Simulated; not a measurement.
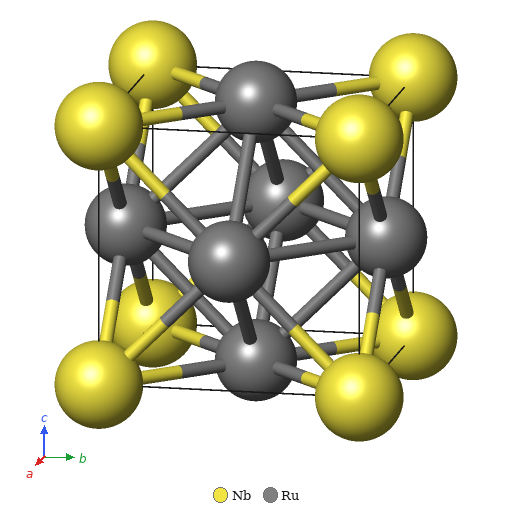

System: NbRu₃, space group Pm-3m (No. 221). The picture shows the conventional cell.

Starting cell:
```yaml
crystal:
  lattice:
    - [3.88000, 0.00000, 0.00000]
    - [0.00000, 3.88000, 0.00000]
    - [0.00000, 0.00000, 3.88000]
  atoms:
    - { symbol: Nb, position: [0.00000, 0.00000, 0.00000] }
    - { symbol: Ru, position: [0.00000, 0.50000, 0.50000] }
    - { symbol: Ru, position: [0.50000, 0.00000, 0.50000] }
    - { symbol: Ru, position: [0.50000, 0.50000, 0.00000] }
```

One of the inputs:
```
crystal:
  lattice:
    - [3.88, 0.0, 0.0]
    - [0.0, 3.88, 0.0]
    - [0.0, 0.0, 3.88]
  atoms:
    - { symbol: Nb, position: [0.0, 0.0, 0.0] }
    - { symbol: Ru, position: [0.0, 0.5, 0.5] }
    - { symbol: Ru, position: [0.5, 0.0, 0.5] }
    - { symbol: Ru, position: [0.5, 0.5, 0.0] }
kpoints:
  mp_grid: { grid: [9, 9, 9] }
  band_path:
    path:
      - [0.0, 0.0, 0.0]
      - [0.0, 0.5, 0.0]
      - [0.5, 0.5, 0.0]
      - [0.0, 0.0, 0.0]
      - [0.5, 0.5, 0.5]
      - [0.0, 0.5, 0.0]
      - [0.5, 0.5, 0.5]
      - [0.5, 0.5, 0.0]
    npoints: 8
scf:
  occupations: { method: fermi_dirac, width: 0.05 }
hamiltonian:
  xc: lda
  pseudopotentials: { kind: all_electron, datasets: crystal }
output:
  forces: true
  stress: true
  eigenvalues: true
  efg: { contact_densities: true }
```

Launched with:
```bash
dft run input.yaml --threads 1 --pin off --max-ram 4096MiB --backend cpu --events-out ev --progress --plain --runs-dir out
```

Computed with an electronic-structure code: periodic Kohn-Sham DFT of a crystal at fixed atoms, scaled to the stated factor times the given cell; pressure positive in compression. Level: LDA.

- method: all-electron PAW
- relativity: scalar
- k mesh: 9×9×9
- occupations: Fermi–Dirac
- smearing width: 0.05 eV
- nucleus: Gaussian

V(given) is 14.60 Å³/atom.

What does the calculation give for the pressure against V/V(given)? The V/V(given) takes the values 0.94, 0.98, 1.00, 1.01, 1.04.

The pressure falls from 7.0 GPa at V/V(given) 0.94 to −20.6 GPa at 1.04, and changes sign near 0.96. The volume at zero pressure from a fit of the pressures is 14 Å³/atom. The bulk modulus from that fit is 309 GPa.

```tsv
V/V(given)	pressure (GPa)
0.94	7.0
0.98	-5.9
1.00	-11.4
1.01	-13.9
1.04	-20.6
```

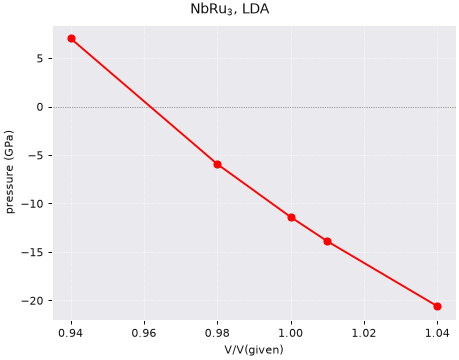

Caveats: field gradient without spin-orbit coupling on heavy atoms; no gap: field gradients move with the k mesh.

Timing: 5 timed runs behind this (inputs of 4 atoms) took 17 to 34 s of wall time each (median 19 s), on one thread of Arm Neoverse V2. The hosts were shared, so the times are rough. The program was a development build.
